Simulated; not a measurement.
## Electronic structure of Al₂Cu in real space

```
Al Cu
1.0
     2.10256   -2.10256    2.95877
     2.10256   -2.10256   -2.95877
     3.87799    3.87799    0.00000
Al Cu
4 2
Direct
  0.00000 0.50000 0.25000
  0.50000 0.00000 0.75000
  0.50000 0.00000 0.25000
  0.00000 0.50000 0.75000
  0.50000 0.50000 0.00000
  0.00000 0.00000 0.50000
```

Space group Fmmm; a point of a scan over the structure, not its minimum; a structure from a database of computed crystals, not necessarily the ambient phase; changed on purpose from its base cell (strain +e along x and -e along y -0.0400, strain +e along z and -e/2 along x and y +0.0233); computed without spin polarisation; PAW files of the earlier set (soft_1).

Level of theory: DFT PBE, scalar-relativistic, plane waves, PAW.

In a PAW calculation such maps are meaningful between the atoms, not at the nuclei.

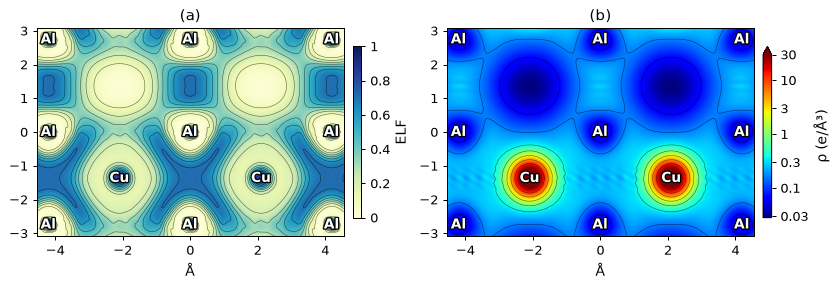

Figure 1. (a) ELF; (b) valence electron density on the (010) plane of the standardised cell.

Interpret the plot.

Answer. The plane passes through Al and Cu nuclei. Al–Cu (2.51 Å): ρ at the midpoint is about 0.31 e/Å³; the ELF peaks at about 0.70 between the atoms. Al–Al (2.74 Å): ρ is about 0.29 e/Å³ halfway; the ELF peaks at about 0.70 between the atoms. Between the atoms the lowest density in this plane is 0.03 e/Å³. The features right at Cu lie inside the PAW spheres, where the map follows smoothed inner orbitals and isn't to be read closely.

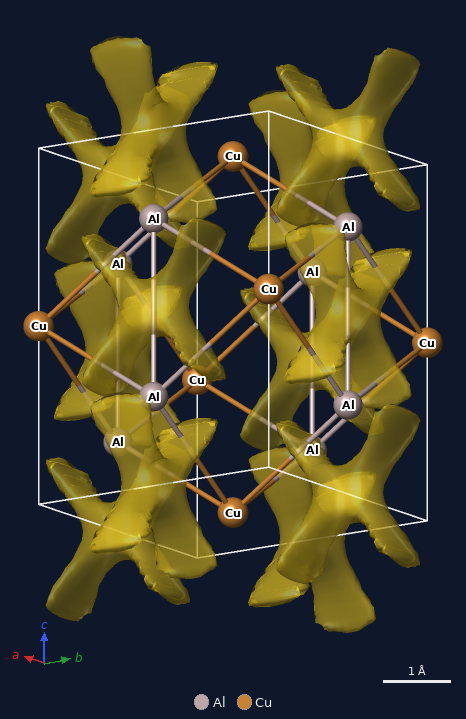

Figure 2. Isosurface of the ELF at 0.65 (yellow), seen at an oblique angle. Core shells and regions of very low density are left out. Sticks mark near contacts.

Describe the localisation domains.

Answer. The surface consists of four regions between bonded Al–Al atoms, counted in one cell of 6 atoms. Any copies at cell faces, edges or corners count once.

Metal or insulator at this level of theory?

Answer. It has no gap at the Fermi level at this level of theory.

The PBE single point behind this (3 atoms in its input) took 42 s on 2 threads of Arm Neoverse N1, with a peak memory of 0.62 GiB. Launch command: `dft run input.yaml --threads 2 --pin off --max-ram 4096MiB --backend cpu --events-out ev --progress --plain --runs-dir out`. The host was shared, and the program was a development build.
